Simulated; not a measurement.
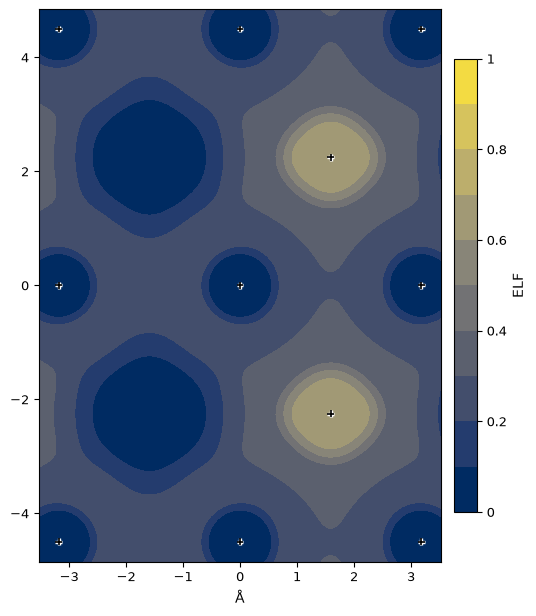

The ELF on a plane through atoms (crosses mark nuclei in the plane).

Level of theory: DFT, PBE, PAW with the program's default frozen-core files, scalar-relativistic.

Candidates:
A. TiCd, a = 2.90 Å, b = 2.90 Å, c = 8.95 Å, α = 90.00°, β = 90.00°, γ = 90.00°. Space group P4/nmm; computed without spin polarisation.
B. In2Pt, a = 6.36 Å, b = 6.36 Å, c = 6.36 Å, α = 90.00°, β = 90.00°, γ = 90.00°. Space group Fm-3m; computed pressure about 6 GPa in this cell.
C. Ti, a = 2.92 Å, b = 2.95 Å, c = 4.69 Å, α = 88.86°, β = 88.43°, γ = 60.86°. Space group P-1; changed on purpose from its base cell (equal xy, yz and zx shear strains of -2 %, PAW files); computed without spin polarisation.

Question: Which candidate gave the map?

Answer: Candidate B: In2Pt on the (110) plane of the conventional cell, which holds In and Pt. In–Pt (2.76 Å): the ELF is about 0.35 at the midpoint.

Run times: 3 timed runs behind this (inputs of 2 to 4 atoms) needed 23 to 42 s of wall time each, on one thread of Arm Neoverse V1. The hosts were shared, so the times are rough. The program was a development build.
